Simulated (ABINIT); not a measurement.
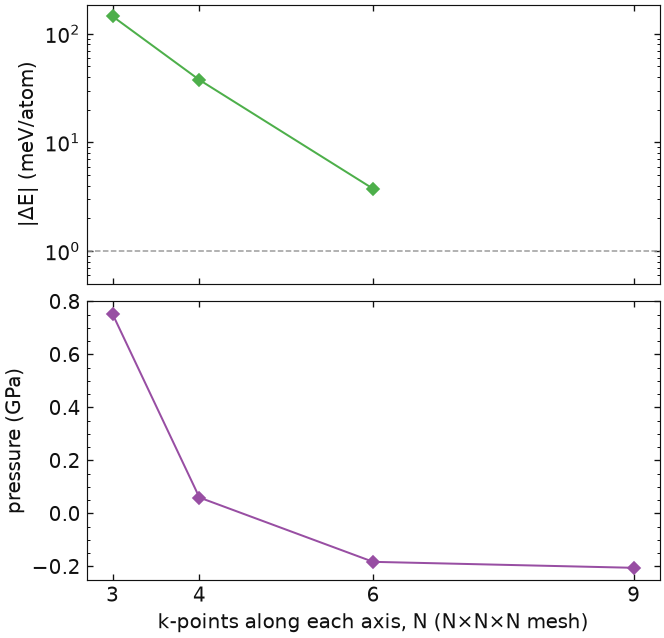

Convergence test: the k-point mesh is varied and all else is held.
CdTe (F-43m, 2 atoms in the cell); ABINIT 10.8.3, Kohn-Sham DFT of a periodic cell, LDA, JTH PAW LDA v2.0; cutoff 462.59 eV, Fermi–Dirac smearing of 0.05 eV.
ΔE is the free energy less its value at the densest setting, 9×9×9.
Dashed lines or grey bands mark the tolerance: 1 meV/atom.

Q: From which setting is the free energy converged to 1 meV/atom?

A: The free energy at the last setting but one, 6×6×6, is still more than 1 meV/atom from the densest setting's value, so the scan doesn't show it converged. It is off by 140 meV/atom at 3×3×3, 38 meV/atom at 4×4×4 and 3.7 meV/atom at 6×6×6 (always above it). The system has a gap at this level.

Q: And the pressure, to 0.1 GPa?

A: The pressure is within 0.1 GPa of the densest setting's value from 6×6×6 on. It is 0.75 GPa at 3×3×3, 0.06 GPa at 4×4×4 and −0.21 GPa at 9×9×9.

Cost: 4 timed runs behind this (LDA single point; inputs of 2 atoms) needed 5.8 to 83 s of wall time each, on one thread of Arm Neoverse N1 or Arm Neoverse V1. Launch command: `abinit run.abi > log 2>&1`. The hosts were shared, so the times are rough.
